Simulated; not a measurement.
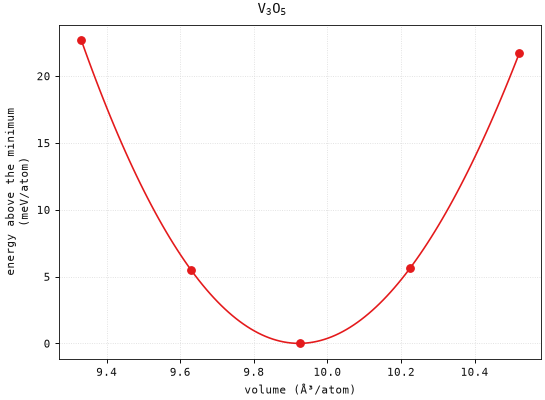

The plot gives the computed energy above the minimum against volume for V₃O₅, space group C2/c (No. 15).

Starting cell:
```
CELL_PARAMETERS angstrom
4.98206 -2.45405 -0.03300
4.98206 2.45405 -0.03300
-2.61499 0.00000 6.51243
ATOMIC_POSITIONS crystal
V 0.00000 0.00000 0.50000
V 0.00000 0.00000 0.00000
V 0.36597 0.37867 0.28204
V 0.37867 0.36597 0.78204
V 0.62133 0.63403 0.21796
V 0.63403 0.62133 0.71796
O 0.57508 0.25981 0.55523
O 0.25981 0.57508 0.05523
O 0.19282 0.80718 0.75000
O 0.80718 0.19282 0.25000
O 0.04208 0.34350 0.66205
O 0.34350 0.04208 0.16205
O 0.42492 0.74019 0.44477
O 0.74019 0.42492 0.94477
O 0.95792 0.65650 0.33795
O 0.65650 0.95792 0.83795
```

Method: third-order Birch-Murnaghan fit to density functional energies at scaled volumes of the given relaxed cell, shape and atoms relaxed at each volume (as far as symmetry leaves them free); energies count from the fitted minimum; plane waves with PAW datasets, Γ-centred k mesh. Level: PBEsol, collinear spin. The state reached is ferromagnetic.

```
       setting     value
   wave cutoff    420 eV
        k mesh     8×8×6
   occupations  Gaussian
smearing width    0.1 eV
```

**Give the fitted equation-of-state parameters.**

A third-order Birch–Murnaghan fit gives V0 = 9.92 Å³/atom, B0 = 200 GPa.

**Is there a gap?**

No, the levels on the k mesh show a metal at every point.

Note: another magnetic order may lie lower; pressure derivative unusual.

Wall-clock times with 16 atoms in the input, where recorded: PBEsol cell relaxation, 3 min; PBEsol fixed-volume relaxation (4 runs), 3.6 to 7.4 min each. They ran on 4 threads of Intel Xeon 6975P-C (Granite Rapids). Launch command: `dft run input.yaml --threads 4 --pin off --max-ram 10240MiB --backend cpu --events-out ev --progress --plain --runs-dir out`. The times give a sense of scale, and aren't a controlled comparison. The hosts were shared with other jobs. The program was a development build.
